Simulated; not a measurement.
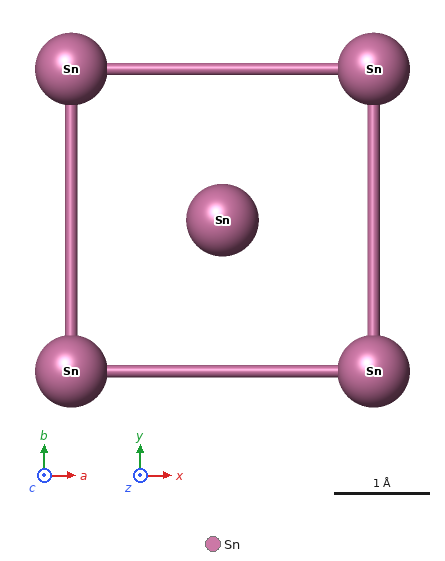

Solid Sn (I4/mmm): the cell is strained in shear in the xy plane, with the atoms kept at their fractional coordinates. x, y and z are the Cartesian axes of the input. The picture shows the reference cell. A ball-and-stick model of the conventional cell (2 times the calculation's cell), seen along the c axis. Lengths and directions refer to the drawn axes.

Method: DFT r2SCAN, scalar-relativistic, plane waves, PAW. (plane-wave cutoff 500 eV; k-point mesh 20 × 20 × 20; occupations gaussian; smearing width 0.15 eV; no spin polarisation). Energies (free energies at the smearing named) are counted from the cell as listed in its source, which wasn't relaxed.

```
Sn
1.0
    -1.59075    1.59075    2.91565
     1.59075   -1.59075    2.91565
     1.59075    1.59075   -2.91565
Sn
1
Direct
  0.00000 0.00000 0.00000
```

### What energies does the calculation give (the strain: −0.1500, −0.1125, −0.0750, −0.0375, 0.0000, 0.0187, 0.0375, 0.0562, 0.0750, 0.0937, 0.1125, 0.1312, 0.1500)?

```csv
engineering shear strain,E − E(ref) (meV/atom)
−0.1500,1.45
−0.1125,0.56
−0.0750,0.23
−0.0375,0.01
0.0000,0.00
0.0187,0.00
0.0375,0.01
0.0562,0.07
0.0750,0.23
0.0937,0.39
0.1125,0.56
0.1312,0.87
0.1500,1.45
```

Points that are alike by symmetry were computed once.

The lowest computed point lies at the strain 0.00 (0.00 meV/atom). At the ends of the scan the energy is 1.45 meV/atom (−0.15) and 1.45 meV/atom (0.15). The unrelaxed reference is under a pressure of −2.8 GPa. The distortion takes the space group from I4/mmm to Fmmm. At the strain −0.15 the cell of the drawing goes a 3.182 → 3.190 Å, b 3.182 → 3.190 Å, γ 90.0° → 98.6°.

As a plot (hollow markers are points alike by symmetry):

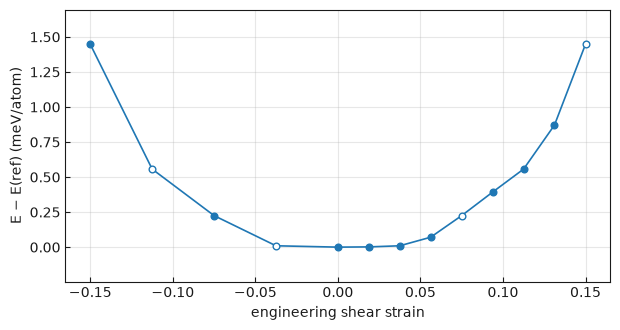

Cost: 9 of the runs behind this (r2SCAN single point) needed 20 to 94 s of wall time each (median 21 s), on one thread of AMD EPYC (Zen 3) or Intel Xeon 6975P-C (Granite Rapids). Launch command: `dft run input.yaml --threads 1 --pin off --max-ram 2560MiB --backend cpu --events-out ev --progress --plain --runs-dir out`. The hosts were shared, and the program was a development build.
